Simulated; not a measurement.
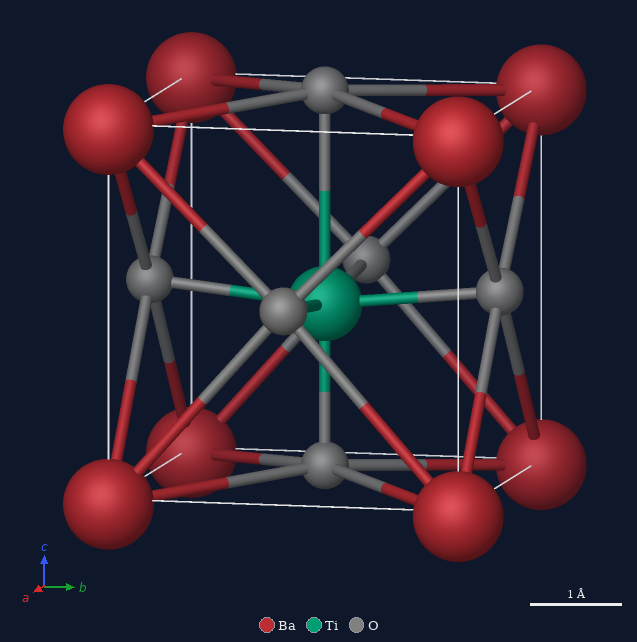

Drawn in the ball-and-stick manner and seen slightly off an axis. The edges of the simulation cell are marked.

```xyz
5
Lattice="3.9854 0.0000 0.0000 0.0000 3.9854 0.0000 0.0000 0.0000 4.2015" Properties=species:S:1:pos:R:3 pbc="T T T"
Ba    3.9854    3.9854    4.1441
Ti    1.9927    1.9927    1.9709
O     1.9927    1.9927    0.1589
O     1.9927    3.9854    2.1737
O     0.0000    1.9927    2.1737
```

Results below were computed with DFT PBE, scalar-relativistic, plane waves, PAW; the settings were a 420 eV plane-wave basis, 8×8×8 k-points, Gaussian smearing of 0.02 eV, no spin polarisation.

### What net charge does each kind of atom have (Bader)?

Ba +1.54 e; Ti +2.19 e; O -1.26 to -1.21 e.

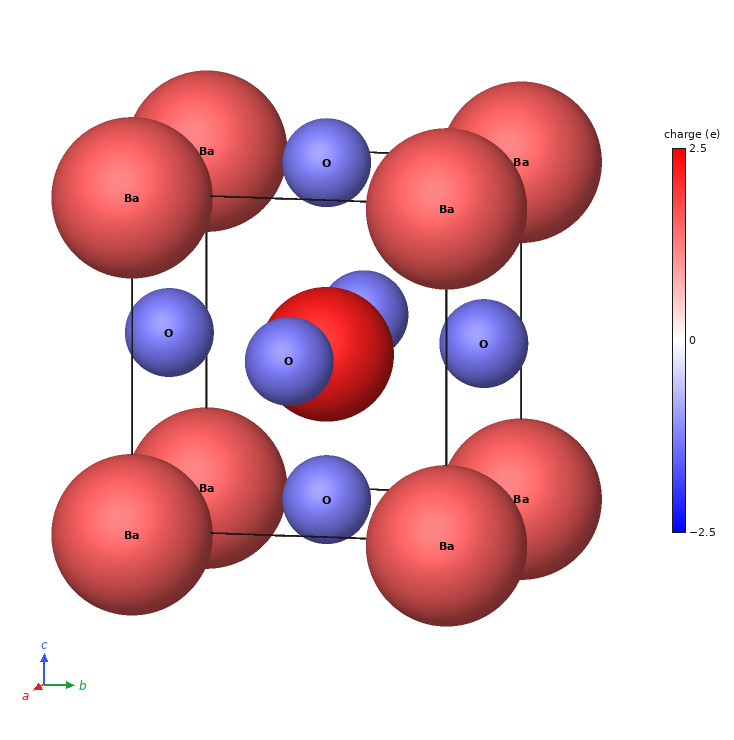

The atoms coloured by those charges.

Provenance: a structure as deposited in the Crystallography Open Database. Earlier steps of the study, as a rule a relaxation of our own, may have changed the cell and positions, so they can lie some per cent off the listed ones. A calculation with the program used it as input.

Time and hardware: the PBE single point behind this (5 atoms in its input) took 1.7 min of wall time on one thread of Intel Xeon Platinum 8375C (Ice Lake), with a peak memory of 0.58 GiB. The host was shared, so the time is rough. The program was a development build.
